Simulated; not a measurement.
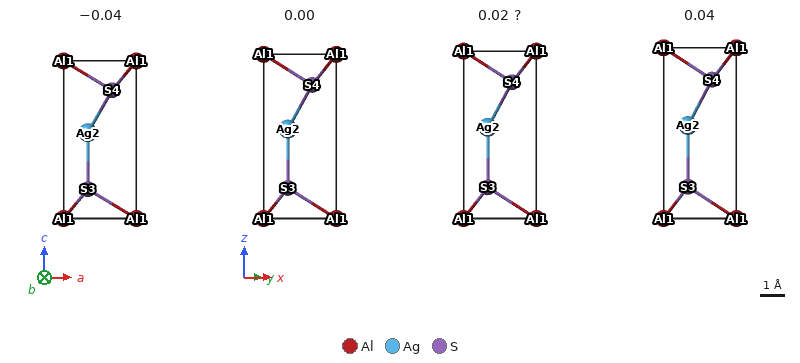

A scan of crystalline AlAgS₂ (P3m1): the cell is strained along z alone, with the atoms kept at their fractional coordinates. x, y and z are the Cartesian axes of the input. Style: ball-and-stick. Shown: the cell of the calculation, repeated 1 × 3 × 1 with one cell outlined, along the b axis.

All numbers below come from DFT LDA, scalar-relativistic, plane waves, PAW. Settings: plane-wave cutoff 420 eV; k-point mesh 9 × 9 × 4; occupations gaussian; smearing width 0.05 eV; no spin polarisation. Energies (free energies at the smearing named) are counted from the cell as listed in its source, which wasn't relaxed.

| strain | ΔE (meV/atom) |
| --- | --- |
| −0.040 | −0.2 |
| −0.030 | −3.8 |
| −0.020 | −4.9 |
| −0.010 | −3.6 |
| 0.000 | 0.0 |
| 0.010 | 5.7 |
| 0.020 | ? |
| 0.030 | 22.8 |
| 0.035 | 28.2 |
| 0.040 | 34.1 |

**One row is withheld. What is its energy?**

A straight line between the two neighbours gives 14.3 meV/atom. A cubic through the four nearest rows (0.000, 0.010, 0.030, 0.035) gives, with Lagrange weights, (−0.1429)(0.0) + (0.6000)(5.7) + (1.0000)(22.8) + (−0.4571)(28.2) = 13.3 meV/atom. The calculation gives 13.3 meV/atom, so the cubic is right to the digits shown and the straight line 1.0 meV/atom too high, as the curve bends upwards here.

The whole profile:

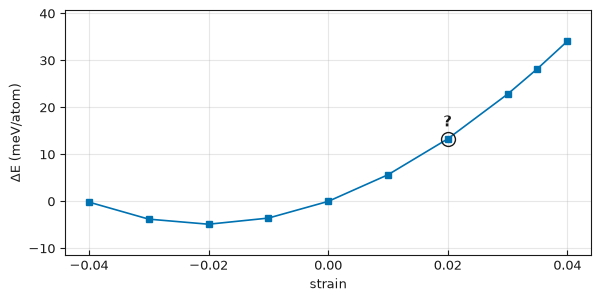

Cost: 10 of the runs behind this (LDA single point; inputs of 4 atoms) took 9.6 to 10 s of wall time each (median 9.7 s), on one thread (processor not recorded). The program was a development build.
